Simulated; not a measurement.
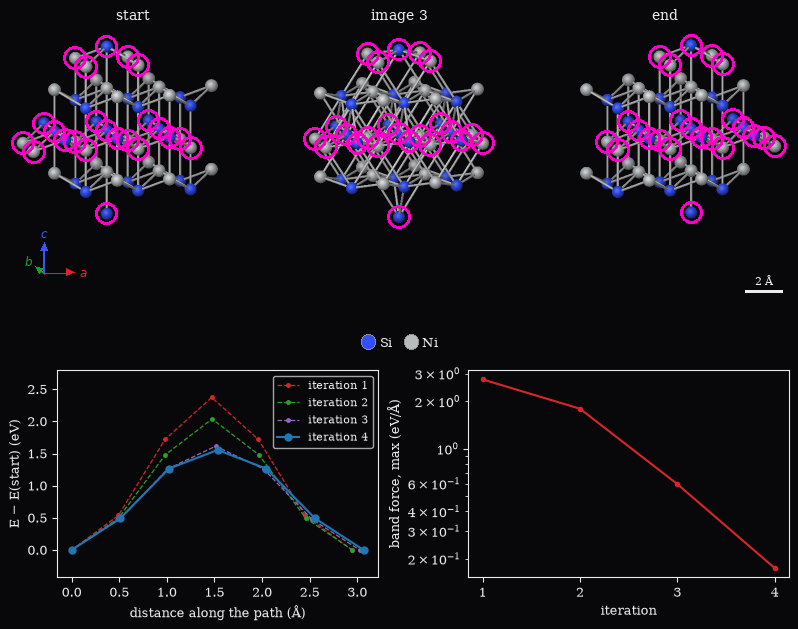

A search for the minimum-energy path of a 4-atom cell of SiNi (set up in Pmmn) by the nudged elastic band. Images are numbered from 0 (start) to 6 (end). The plot follows the band through its iterations. Style: ball-and-stick. Shown: the atoms within 5.1 Å of the middle of the path, slightly off an axis. The atoms that move most are ringed. Bonds to atoms that aren't drawn are left out.

Level of theory: DFT, LDA, all-electron LAPW, scalar-relativistic.

Input
```yaml
crystal:
  lattice:
    - [2.94277066, 0.0, 0.0]
    - [0.0, 3.28032554, 0.0]
    - [0.0, 0.0, 4.67744676]
  atoms:
    - { symbol: Si, position: [0.0, 0.0, 0.15685684] }
    - { symbol: Si, position: [0.5, 0.5, 0.84314316] }
    - { symbol: Ni, position: [0.0, 0.0, 0.65750441] }
    - { symbol: Ni, position: [0.5, 0.5, 0.34249559] }
kpoints:
  mp_grid: { grid: [8, 7, 5] }
scf:
  occupations: { method: fermi_dirac, width: 0.05 }
hamiltonian:
  xc: lda
  pseudopotentials: { kind: all_electron, lapw: { basis_error: 0.001 } }
output:
  forces: true
neb:
  images: 5
  f_tol: 0.05
  max_iterations: 40
  relax_end_points: true
  final_atoms:
    - { symbol: Si, position: [0.0, 0.0, 0.15685684] }
    - { symbol: Si, position: [1.5, 0.5, 0.84314316] }
    - { symbol: Ni, position: [1.0, 0.0, 0.65750441] }
    - { symbol: Ni, position: [0.5, 0.5, 0.34249559] }
```

Command:
```bash
dft run input.yaml --threads 4 --pin off --max-ram 6144MiB --backend cpu --events-out ev --progress --plain --runs-dir out
```

> How did the profile develop, and is the result final?

The result isn't final. The run hit its time limit after 4 iterations, unconverged. The largest component of the band force went from 2.8 to 0.17 eV/Å. The barrier read from it is provisional: over the last two iterations the highest image moved from 2.04 eV to 1.55 eV. The first iteration put the highest image at 2.37 eV. The two ends have the same energy, and the highest point, image 3, lies 1.55 eV above the start.

The run took 51 min on 4 threads of AMD EPYC 7R43 64-Core Processor (Zen 3) (shared host), peak memory 2.4 GiB.
